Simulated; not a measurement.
System: CaHBr, space group P4/nmm (No. 129), 6 atoms in the cell.

```
Br Ca H
1.0
     3.85800    0.00000    0.00000
     0.00000    3.85800    0.00000
     0.00000    0.00000    7.91100
Br Ca H
2 2 2
Direct
  0.50000 0.00000 0.33000
  0.00000 0.50000 0.67000
  0.50000 0.00000 0.86000
  0.00000 0.50000 0.14000
  0.50000 0.50000 0.00000
  0.00000 0.00000 0.00000
```

r2SCAN, all-electron LAPW, no spin polarisation, no spin-orbit coupling, 7×7×4 k mesh, Fermi-Dirac smearing of 0.05 eV.

Predict the main features of the band structure and density of states. The path is Γ–X–M–Γ–Z–R–A–Z.

The material is gapped. The gap along this path is 4.26 eV and indirect, from the valence-band top at Z to the conduction-band bottom at M; the smallest direct gap is 4.71 eV, at Z. The top valence level at Z is a single band, not degenerate (spin aside). The top valence band spans 1.5 eV and the lowest conduction band 1.2 eV. The direct gaps are 5.30 eV at Γ, 5.53 eV at X and 5.79 eV at M.

Forces of over 1 eV/Å show positions far from the minimum, so gaps and moduli don't describe the material at rest. Spin-orbit coupling is left out, which matters for Br. LDA, GGA and most meta-GGA functionals understate gaps.

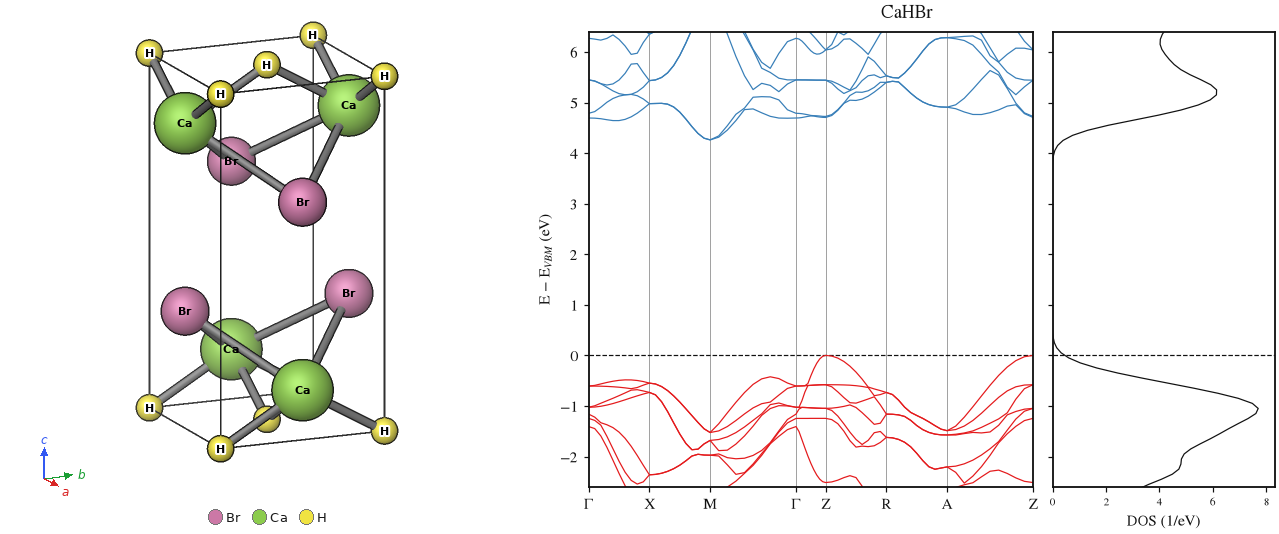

Band structure and density of states, beside the structure. Energies are counted from the top of the valence band. The path runs straight from each named point to the next. The DOS curve is built from the levels of the k mesh with Gaussians 0.55 eV wide, which also blur the band edges; ripples of that width can come from the mesh.

A run of the r2SCAN band structure behind this (6 atoms in its input) took 8.7 s of wall time on 4 threads of Intel Xeon 6975P-C (Granite Rapids), with a peak memory of 0.55 GiB. The command was `dft run input.yaml --threads 4 --pin off --max-ram 12288MiB --backend cpu --events-out ev --progress --plain --runs-dir out`. The host was shared with other jobs. The program was a development build.
